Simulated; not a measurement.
# Field-gradient calculation, with input and output: Be

Be (I4/mmm, 1 atom in the cell), computed with DFT, PBEsol, PAW with the program's default frozen-core files, scalar-relativistic, no spin polarisation.

The structure derives from a Materials Project entry. It belongs to a series of runs on one base structure; here: zz strain of -3 %, PAW files.

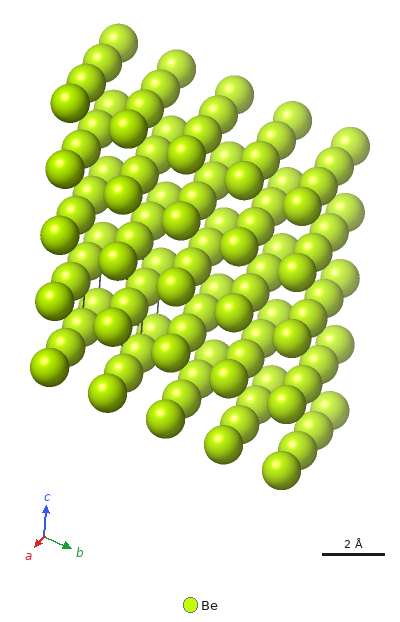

**Figure 1.** The structure (spheres-only view of the cell of the calculation, repeated 3 × 4 × 4, seen slightly off an axis).

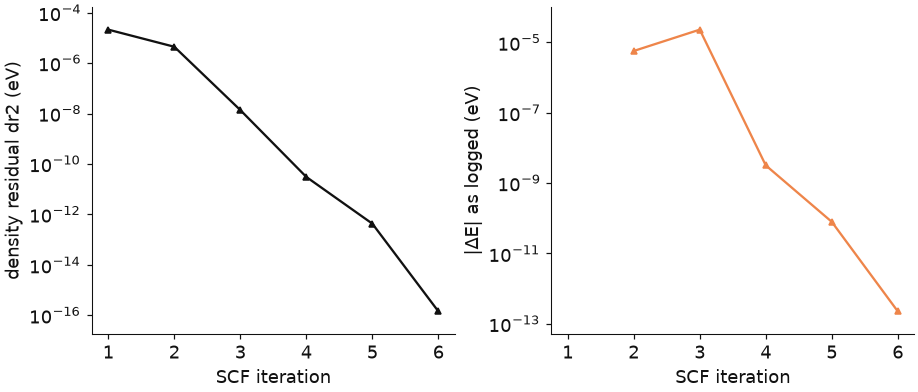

**Figure 2.** Convergence of the self-consistent field: density residual dr2 and size of the energy change against the SCF iteration. The residual falls at every step.

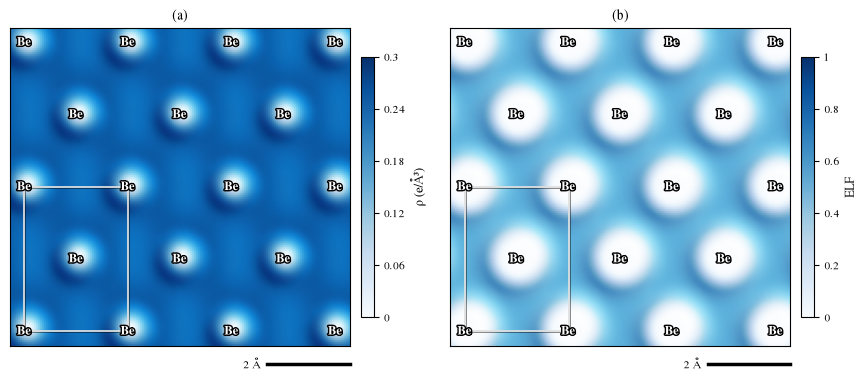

**Figure 3.** (a) valence electron density; (b) electron localisation function on the (101) plane of the conventional cell. The section cuts through Be sites. Be–Be (2.15 Å): ρ is about 0.28 e/Å³ halfway; the ELF is about 0.60 at the midpoint, which marks nearly free electrons, as in a simple metal. Away from the nuclei the density in this plane falls to 0.26 e/Å³ at its lowest. The ELF has a maximum of about 0.60 in the space between the atoms. In a PAW calculation such maps are meaningful between the atoms, not at the nuclei.

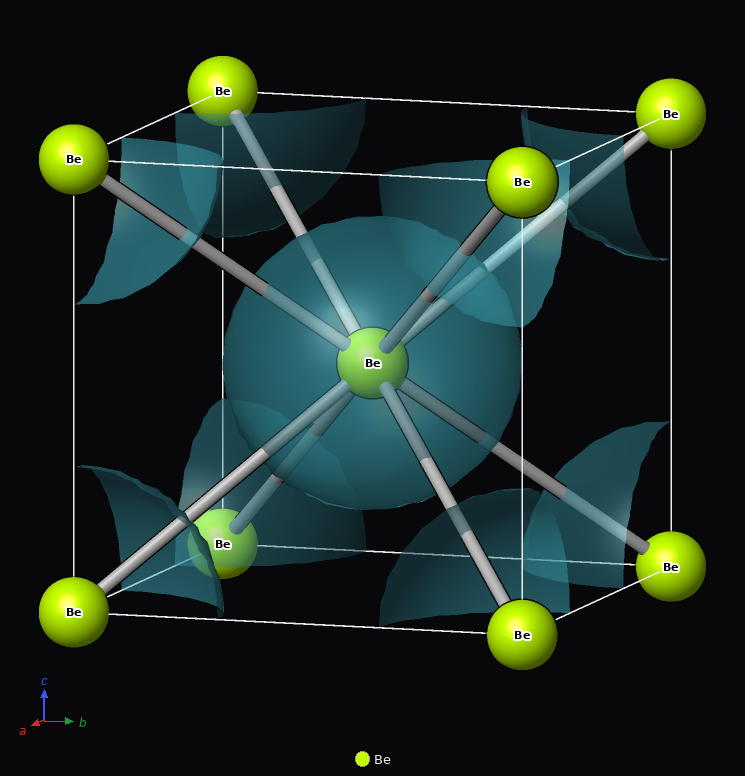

**Figure 4.** Isosurface of the ELF at 0.45 (cyan), seen slightly off an axis. Core shells and regions of very low density are left out. Sticks mark near contacts. The outline is the cell set on symmetry axes. Values along some short contacts: Be–Be (2.15 Å): the ELF is about 0.60 at the midpoint, which marks nearly free electrons, as in a simple metal.

The input and output of the run follow.

### Input file
```yaml
crystal:
  lattice:
    - [-1.2531209513, 1.2531209513, 1.2155273228]
    - [1.2531209513, -1.2531209513, 1.2155273228]
    - [1.2531209513, 1.2531209513, -1.2155273228]
  atoms:
    - { symbol: Be, position: [0.0, 0.0, 0.0] }
kpoints:
  mp_grid: { grid: [23, 23, 23] }
scf:
  occupations: { method: fermi_dirac, width: 0.03 }
hamiltonian:
  xc: pbesol
  pseudopotentials: { kind: paw }
output:
  forces: true
  stress: true
  eigenvalues: true
  efg: { contact_densities: true }
  write_density: true
  write_potential: true
  elf: true
  volumetric_format: npy
```

Launched with:
```bash
dft run input.yaml --threads 1 --pin off --max-ram 3072MiB --backend cpu --events-out ev --progress --plain --runs-dir out
```

### The program's output
```
Engine: dft, x86_64-unknown-linux-gnu
Pseudopotentials: kind: paw
Pseudopotential: Be, paw, valence charge 2, recommended cutoff 420 eV (normal), Be.paw
Functional definition: PBEsol
  exchange = pbesol_x
  correlation = pbesol_c
Crystal: 1 atoms, lattice volume = 7.635 Å³
Basis set: ecut = 420 eV, 141 PW (Γ), exchange–correlation on 30×30×30 points (8 copies of the dense FFT grid, shifted against one another)
Bands: 5, of which v1, the nominal top of the filled ones, is band 1 counted from 1 (0 counted from 0)
Symmetry: 16 space group operations
Space group: I4/mmm (ITA 139), of the structure as read, at distance tolerance 2.0e-5 Å
k-points: 936 of 12167
Non-local potential: Be, projectors of the file, l = 0: 2, l = 1: 2, l = 2: 1
PAW form: soft (Blöchl's): semilocal exchange-correlation on the pseudo side does not see the compensation charge
PAW frozen core: Be, regenerated for the run's functional, and the local potential with it (the file was generated under x = pbe(κ = 0.804, μ = 0.2195149727645171), c = pbe(β = 0.06672455060314922))
PAW one-centre angular grid: Be, 110 points (default); XC on 64 Gauss nodes
Initial density: superposition of atomic densities (neutral atoms: chi_scale 0, normalization atom), corrected by the library's trained network
Initial wavefunctions: pseudopotential atomic-orbital guess
Functional: x = pbesol(κ = 0.804, μ = 0.12345679012345678), c = pbesol(β = 0.046)
SCF iter   1: F=—  HF=-90.250283 eV  |F-HF|=—  |Δ(HF+E_count)|=         —  Δρ=7.27e-4  dr2=2.11e-5  ethr=1.77e-3  ⟨swp⟩=4.4  Hψ=43807  notcnv=0
preconditioner: auto → none  [metal: Δε(μ)=0.040 eV  Ē_g=19.337 eV  σ=0.030 eV  W_gap=0.29  n_scr=0 (ndim 8)  ℏωp=19.0 eV  f_vac=0.000  D(μ)=0.13/eV (n_scr^D=0)]
SCF iter   2: F=—  HF=-90.250277 eV  |F-HF|=—  |Δ(HF+E_count)|=   5.65e-6  Δρ=3.42e-4  dr2=4.42e-6  ethr=1.05e-6  ⟨swp⟩=1.9  Hψ=12991  notcnv=0
iter 3 did not close the SCF: its close was put off for the readings that it lacked (scf_convergence_deferred on its scf_iter line)
SCF iter   3: F=-90.250255 eV  HF=-90.250255 eV  |F-HF|=3.39e-9  |Δ(HF+E_count)|=   2.28e-5  Δρ=1.70e-5  dr2=1.37e-8  ethr=2.21e-7  ⟨swp⟩=2.0  Hψ=5820  notcnv=0
iter 4 did not close the SCF: its close was put off for the readings that it lacked (scf_convergence_deferred on its scf_iter line)
SCF iter   4: F=-90.250255 eV  HF=-90.250255 eV  |F-HF|=8.36e-11  |Δ(HF+E_count)|=   3.18e-9  Δρ=1.02e-6  dr2=3.06e-11  ethr=6.83e-10  ⟨swp⟩=1.0  Hψ=4889  notcnv=0
iter 5 did not close the SCF: its close was put off for the readings that it lacked (scf_convergence_deferred on its scf_iter line)
SCF iter   5: F=-90.250255 eV  HF=-90.250255 eV  |F-HF|=1.99e-13  |Δ(HF+E_count)|=  7.91e-11  Δρ=1.59e-7  dr2=4.30e-13  ethr=1.53e-12  ⟨swp⟩=2.0  Hψ=5825  notcnv=0
SCF iter   6: F=-90.250255 eV  HF=-90.250255 eV  |F-HF|=2.84e-14  |Δ(HF+E_count)|=  2.27e-13  Δρ=2.65e-9  dr2=1.44e-16  ethr=1.00e-12  ⟨swp⟩=2.0  Hψ=12385  notcnv=0
SCF 1 converged in 6 iterations: F = -90.250255 eV  dr2 = 1.44e-16
  greatest PAW one-centre occupation: 0.355 electrons in one spin orbital (limit 2), on the Be atom at site 0 (counted from 0), in its partial waves of l = 0
SCF converged after 6 iterations
Free energy (F): -90.250255 eV
Harris-Foulkes:  -90.250255 eV  (|F-HF|=2.84e-14)
Internal energy: -90.249862 eV  (E = F + TS)
E sigma→0 (E₀):  -90.250058 eV
Entropy (-TS):   -0.000392 eV (-0.392 meV/atom)
Fermi energy:    9.263461 eV
--- Per-component energies (eV) ---
  E_band       = 6.633545
  E_kinetic    = 21.642324
  E_local      = 3.090018  (includes V_loc(G=0)·N_el)
  E_nonlocal   = 4.341458
  E_hartree    = 0.022078
  E_xc         = -19.877047
  E_vxc        = -21.117889  (∫ρ·V_xc dr)
  E_paw        = -57.233782  (= ΣΔE_a)
  E_vpaw       = -1.366521  (= ΣTr[D̂ρ^β])
  E_aug_tail   = -0.000001  (compensation charges beyond the density's cutoff)
  E_ewald      = -42.244442
  E_core_change = 0.009531  (= ΣΔE_core)
  E_smearing   = -0.000392  (= −TS)
  E_closure    = 0.000000  (closes the sum)
  Σ components = -90.250255   (vs F -90.250255, Δ=0.00e0)
--- Forces (eV/Å), atoms counted from 1 ---
  atom   1  Be     0.00000000     0.00000000    -0.00000000
  max |Σ_I F_I| component: 1.16e-32 eV/Å
--- Stress (GPa, compression-positive) ---
        1.367846      -0.000000       0.000000
       -0.000000       1.367846      -0.000000
       -0.000000       0.000000       2.977782
  P = ⅓ Tr σ = 1.9045 GPa (19.045 kbar)
--- PAW observables at the nuclei: V_zz in 10²¹ V/m², potentials from the cell's mean, atoms counted from 1 ---
  atom   1  Be V_zz =    -0.030407   η = 0.0000   by run symmetry: allowed
            electrostatic potential = -242.914184 V   contact ρ = 235.530689 e/Å³
--- Band table (eV; the first three rows and the last of 936) ---
  k-point 0: bands = ["-3.0928", "29.0277", "29.0277", "29.3323", "39.6244"]
  k-point 1: bands = ["-3.0274", "28.6219", "28.9741", "29.0674", "39.1061"]
  k-point 2: bands = ["-2.8309", "27.4309", "28.3762", "28.8116", "37.7089"]
  k-point 935: bands = ["12.5361", "12.9895", "14.2240", "19.1872", "19.8096"]
```

### File rho_z.tsv
```
# z_ang	rho[e/angstrom^3]
# format = dft-planar-average/11
# lattice	-1.253120951	1.253120951	1.215527323
# lattice	1.253120951	-1.253120951	1.215527323
# lattice	1.253120951	1.253120951	-1.215527323
# sites	1
# site	4	0.000000000	0.000000000	0.000000000
0.000000	2.508987e-1
0.143266	2.526696e-1
0.286531	2.570879e-1
0.429797	2.620745e-1
0.573062	2.657121e-1
0.716328	2.672908e-1
0.859593	2.673551e-1
1.002859	2.669896e-1
1.146125	2.669896e-1
1.289390	2.673551e-1
1.432656	2.672908e-1
1.575921	2.657121e-1
1.719187	2.620745e-1
1.862453	2.570879e-1
2.005718	2.526696e-1
```

### Results in brief

| quantity | value |
| --- | --- |
| outcome | converged |
| space group (tolerance 0.01 Å) | I4/mmm (139) |
| electrons treated | 2 |
| free energy | −90.2503 eV |
| Fermi energy | 9.263 eV |
| pressure | 1.90 GPa |
| field gradient V_zz (10²¹ V/m²) | Be −0.0304 |
| largest force (length of the vector) | under 0.001 eV/Å |
| hardware | 1 thread of Intel Xeon (Sapphire Rapids), 64 GiB of memory available, shared host |
| wall time | 3.4 s |
| peak memory | 0.4 GiB |
